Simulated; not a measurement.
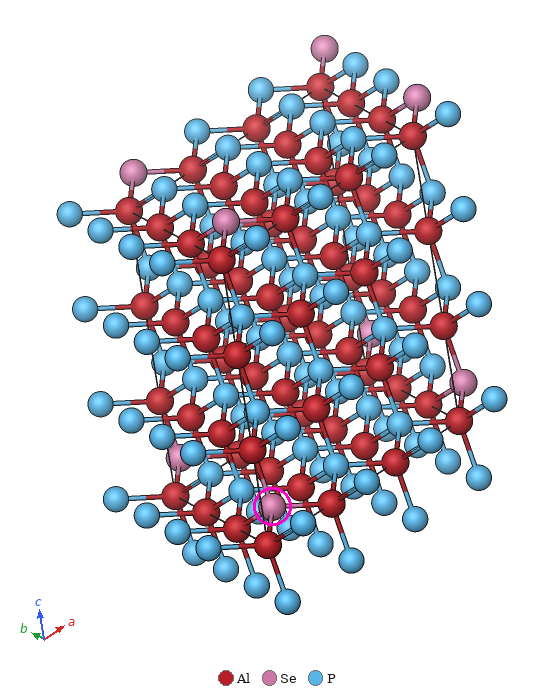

Drawn in the ball-and-stick manner and seen slightly off an axis. The edges of the simulation cell are marked. Outside the box, the atoms bonded to those within are drawn.

The cell measures a = 11.563 Å, b = 11.563 Å, c = 11.563 Å, α = 60.00°, β = 60.00°, γ = 60.00°.

The composition is Al$_{27}$P$_{26}$Se.

What lattice type does the structure have?

Face-centred cubic.

Identify the circled atom and its coordination.

It is the only selenium atom in the cell, bonded to four Al in a tetrahedral arrangement at about 2.4 Å.

Give the coordination environment of P.

Each P has four Al in a tetrahedral arrangement at about 2.4 Å.

Does the bonding give isolated units, chains, sheets or a framework?

The bonds build a three-dimensional framework.

What coordination do the elements have?

With the cut-offs used for the sticks, the coordination is Al 4.

The structure comes from a structure as deposited in the Crystallography Open Database, repeated into a supercell with a point defect put in. Earlier steps of the study may have refined or changed the cell and positions. It went into a calculation with the program.

At this level of theory the cell isn't at rest (force components up to 1.1 eV/Å), so its distances can differ from those at equilibrium, the more so the softer the solid.

Time and hardware: the run behind this (54 atoms in its input) needed 45 s on one thread of Intel Xeon Platinum 8488C (Sapphire Rapids), with a peak memory of 1.7 GiB. Command: `dft run input.yaml --threads 1 --pin off --max-ram 3072MiB --backend cpu --events-out ev --progress --plain --runs-dir out`. The host was shared, so the time is rough. The program was a development build.
